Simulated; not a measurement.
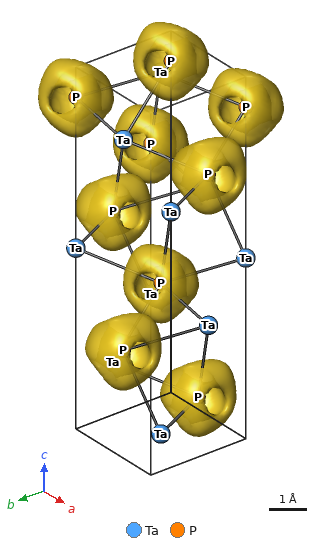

Figure. TaP. Isosurface of the ELF at 0.75 (yellow), seen at an oblique angle. Core shells and regions of very low density are left out. Sticks mark near contacts.

Space group I4₁md; a cell that goes back to a database of computed crystals (as listed there, or changed since), not necessarily the ambient phase.

Level of theory: Kohn-Sham DFT of a periodic cell, PBE, built-in PAW.

Core electrons are frozen (PAW), and the valence fields are smoothed inside the atomic spheres.

Question: Describe the localisation domains.

Answer: The surface consists of four regions wrapped around P (the valence shell of each), counted in one cell of 8 atoms. Regions shared between cells count once. Along the contacts the grid gives the following. Ta–P (2.53 Å): the ELF peaks at about 0.80 in the valence shell of P, 0.9 Å from its nucleus, and is about 0.40 at the midpoint.

Time and hardware: the PBE cell relaxation behind this (4 atoms in its input) took 59 s of wall time on 2 threads of Arm Neoverse V1, with a peak memory of 0.5 GiB. The host was shared, so the time is rough. The program was a development build.
